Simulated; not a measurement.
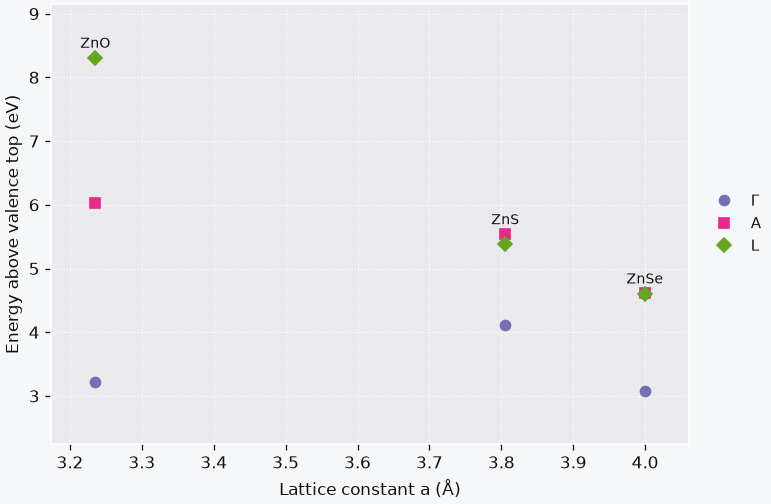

Lowest conduction level at each named k point, counted from the valence-band top at Γ, for three wurtzite crystals against the lattice constant, each in a cell relaxed with r2SCAN. All by the program with PBE0, without spin-orbit coupling, no moments; potentials: built-in PAW set.

> How does the value at Γ change from O to Se?

ZnO 3.22, ZnS 4.11 and ZnSe 3.08 eV: it doesn't move in one direction down the group.

> With the valence top at Γ, which of these have their lowest conduction level there too?

ZnO, ZnS and ZnSe (direct among these points).

```
compound  a (Å)  k mesh  Γ (eV)  A (eV)  L (eV)
     ZnO  3.235   6×6×4    3.22    6.03    8.31
     ZnS  3.805   6×6×4    4.11    5.54    5.38
    ZnSe  4.000   6×6×4    3.08    4.61    4.60
```

The k mesh is thin for exact exchange. The PAW data sets were made with another functional. The usual form of ZnS is zincblende, though both occur. ZnSe: spin-orbit coupling is left out, which matters for Se. The usual form of ZnSe is zincblende.

Timing: 3 timed runs behind this (PBE0 single point; inputs of 4 atoms) needed 90 s to 6.3 min of wall time each, on 2 threads of Arm Neoverse N1 (where recorded). Some hosts were shared with other jobs. The program was a development build.
